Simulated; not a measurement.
## Run report: MoS₂, single-point calculation (part 1 of 2)

MoS₂ (6 atoms in the cell), computed with DFT LDA+U, scalar-relativistic, plane waves, PAW, Ueff = 2 eV on Mo atom 1 d; Ueff = 2 eV on Mo atom 2 d, spin-polarised.

The structure derives from an entry of the Crystallography Open Database. It belongs to a series of runs on one base structure; here: natural orbitals of the symmetric run, filled by rank. Figures and captions count atoms from 1; the log counts them from 0 in places.

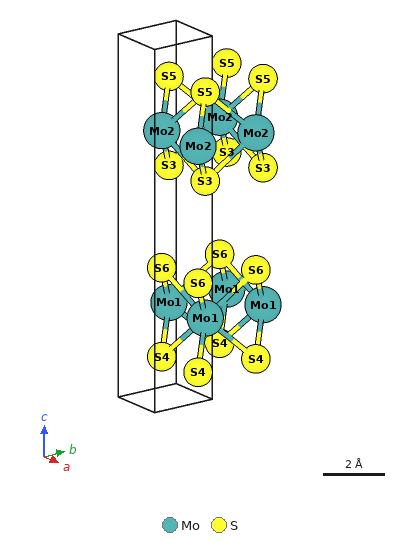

**Figure 1.** The input geometry (ball-and-stick view of the cell of the calculation, repeated 2 × 2 × 1, seen slightly off an axis; atoms are numbered from 1 in the order of the input). Near neighbours in the crystal (not all of them lie inside the picture): Mo has 6 S at 2.37 Å; S has 3 Mo at 2.37 Å.

### Results in brief

```csv
quantity,value
outcome,converged
space group (tolerance 0.01 Å),P6₃/mmc (194)
electrons treated,52
free energy,−13164.7352 eV
Fermi energy,11.311 eV
gap on the k-point mesh,0.92 eV
net moment of the cell,0.00 μB
integrated absolute moment,0.00 μB
pressure,0.98 GPa
largest force (length of the vector),0.739 eV/Å
hardware,"4 threads of Intel Xeon (Sapphire Rapids), 16 GiB of memory available, shared host"
wall time,14 s (CPU time 47 s)
peak memory,0.59 GiB
```

### Remarks

The program warns: starting moments were lost or changed; the typed occupations were not kept; the occupation matrices lower the symmetry.

### Input file
```yaml
crystal:
  lattice:
    - [3.16100152, 0.0, 0.0]
    - [-1.58050076, 2.73750762, 0.0]
    - [0.0, 0.0, 12.2949997]
  atoms:
    - { symbol: Mo, position: [0.3333333333, 0.6666666667, 0.25], spin: 2.0 }
    - { symbol: Mo, position: [0.6666666667, 0.3333333333, 0.75], spin: -2.0 }
    - { symbol: S, position: [0.3333333333, 0.6666666667, 0.6275] }
    - { symbol: S, position: [0.6666666667, 0.3333333333, 0.1275] }
    - { symbol: S, position: [0.3333333333, 0.6666666667, 0.8725] }
    - { symbol: S, position: [0.6666666667, 0.3333333333, 0.3725] }
basis:
  ecutwfc: 420
  ecutrho_ratio: 4
kpoints:
  mp_grid: { grid: [7, 7, 2] }
hamiltonian:
  xc: lda
  hubbard:
    sites:
      - { site: 0, l: d, u_eff: 2.0, starting_ns: [{ spin: up, occupation_matrix: s0up }, { spin: down, occupation_matrix: s0down }] }
      - { site: 1, l: d, u_eff: 2.0, starting_ns: [{ spin: up, occupation_matrix: s1up }, { spin: down, occupation_matrix: s1down }] }
    occupation_matrices:
      s0up:
        matrix:
          - [0.97, 0.0, 0.0, 0.0, 0.0]
          - [0.0, 0.02, 0.0, 0.0, 0.0]
          - [0.0, 0.0, 0.02, 0.0, 0.0]
          - [0.0, 0.0, 0.0, 0.02, 0.0]
          - [0.0, 0.0, 0.0, 0.0, 0.97]
      s0down:
        matrix:
          - [0.02, 0.0, 0.0, 0.0, 0.0]
          - [0.0, 0.02, 0.0, 0.0, 0.0]
          - [0.0, 0.0, 0.02, 0.0, 0.0]
          - [0.0, 0.0, 0.0, 0.02, 0.0]
          - [0.0, 0.0, 0.0, 0.0, 0.02]
      s1up:
        matrix:
          - [0.02, 0.0, 0.0, 0.0, 0.0]
          - [0.0, 0.02, 0.0, 0.0, 0.0]
          - [0.0, 0.0, 0.02, 0.0, 0.0]
          - [0.0, 0.0, 0.0, 0.02, 0.0]
          - [0.0, 0.0, 0.0, 0.0, 0.02]
      s1down:
        matrix:
          - [0.97, 0.0, 0.0, 0.0, 0.0]
          - [0.0, 0.02, 0.0, 0.0, 0.0]
          - [0.0, 0.0, 0.02, 0.0, 0.0]
          - [0.0, 0.0, 0.0, 0.02, 0.0]
          - [0.0, 0.0, 0.0, 0.0, 0.97]
    ns_hold: { iters: 10 }
scf:
  occupations: { method: gaussian, width: 0.05 }
  lower_state_search: "off"
  max_iter: 150
output:
  forces: true
  stress: true
  eigenvalues: true
  populations: true
  hubbard: { sites: [{ site: 0, l: d }, { site: 1, l: d }] }
  write_density: true
  write_potential: true
  elf: true
  volumetric_format: npy
magnetization:
  spin_polarized: true
```

Run as:
```bash
dft run input.yaml --threads 4 --pin off --max-ram 6144MiB --backend cpu --events-out ev --progress --plain --runs-dir out
```

### Log
```
Warning: crystal.symmetry: narrowed to the stabiliser of the occupation matrices — unitary ops 12 → 4, anti-unitary 12 → 4; lowered by the specified shells (site 0, l: d), (site 1, l: d); largest admitted image defect 4.4e-16, smallest excluded 7.1e-1 — at a splitting's scale: the group the occupation matrices' own texture admits
Mo: projections on atomic orbitals take those of the free atom [Ar 3d10] 4s2 4p6 4d5 5s1, of charge +0.00 (hamiltonian.pseudopotentials.projection_atoms); the dataset's partial waves leave at most 6.0e-6 of an orbital's norm unspanned inside its sphere
S: projections on atomic orbitals take those of the free atom [Ne] 3s2 3p4, of charge +0.00 (hamiltonian.pseudopotentials.projection_atoms); the dataset's partial waves leave at most 1.6e-7 of an orbital's norm unspanned inside its sphere
Engine: dft, x86_64-unknown-linux-gnu
Pseudopotentials: kind: paw
Pseudopotential: Mo, paw, valence charge 14, recommended cutoff 420 eV (normal), Mo.paw
Pseudopotential: S, paw, valence charge 6, recommended cutoff 420 eV (normal), S.paw
Functional definition: SPW92
  exchange = slater_x
  correlation = pw_c
Crystal: 6 atoms, lattice volume = 106.392 Å³
Basis set: ecut = 420 eV, 2057 PW (Γ)
Bands: 34, of which v1, the nominal top of the filled ones, is band 26 counted from 1 (25 counted from 0)
Symmetry: 4 space group operations
k-points: 32 of 98 (time reversal used)
Non-local potential: Mo, projectors of the file, l = 0: 3, l = 1: 2, l = 2: 2, l = 3: 1
Non-local potential: S, projectors of the file, l = 0: 2, l = 1: 2, l = 2: 2
PAW form: soft (Blöchl's): semilocal exchange-correlation on the pseudo side does not see the compensation charge
PAW frozen core: Mo, regenerated for the run's functional, and the local potential with it (the file was generated under x = pbe(κ = 0.804, μ = 0.2195149727645171), c = pbe(β = 0.06672455060314922))
PAW frozen core: S, regenerated for the run's functional, and the local potential with it (the file was generated under x = pbe(κ = 0.804, μ = 0.2195149727645171), c = pbe(β = 0.06672455060314922))
PAW one-centre angular grid: Mo, 590 points (default); XC on 64 Gauss nodes
PAW one-centre angular grid: S, 110 points (default); XC on 64 Gauss nodes
Initial density: superposition of atomic densities (chi_scale 0.1, normalization cell)
Starting moments: Σ|m| = 4 μB on 2 of 6 sites
Initial wavefunctions: pseudopotential atomic-orbital guess
Functional: x = slater, c = lda
```
